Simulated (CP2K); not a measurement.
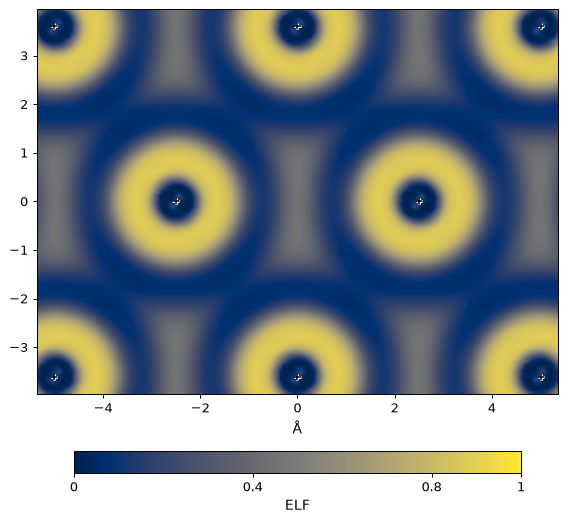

The electron localisation function on a plane through atoms (crosses mark nuclei in the plane).

Theory: CP2K, Kohn-Sham DFT of a periodic cell, PBE, GTH-PBE with UZH-TZVP basis.

Candidates:
A. ZrN, a = 3.25 Å, b = 3.25 Å, c = 8.29 Å, α = 90.00°, β = 90.00°, γ = 120.00°. Space group R-3m; changed on purpose from its base cell (strain c = 0.04); computed pressure about −8 GPa in this cell.
B. Ba, a = 5.01 Å, b = 7.09 Å, c = 7.23 Å, α = 90.00°, β = 90.00°, γ = 90.00°. Space group Fmmm; changed on purpose from its base cell (strain c = 0.02).
C. SiC, a = 4.36 Å, b = 4.36 Å, c = 4.36 Å, α = 90.00°, β = 90.00°, γ = 90.00°. Space group F-43m; computed pressure about 3 GPa in this cell.

Which candidate gave the map?

Candidate B: Ba on the (010) plane of the conventional cell, which holds Ba. Ba–Ba (4.40 Å): the ELF is about 0.10 at the midpoint (no localised pair shows between them).

Run times: 3 timed runs behind this (PBE single point) needed 47 s to 2.2 min of wall time each, on one thread of Arm Neoverse V1 or Arm Neoverse V2. Launch command of the longest: `OMP_NUM_THREADS=1 cp2k.psmp -i zrn_scf.inp -o zrn_scf.out`. The hosts were shared with other jobs.
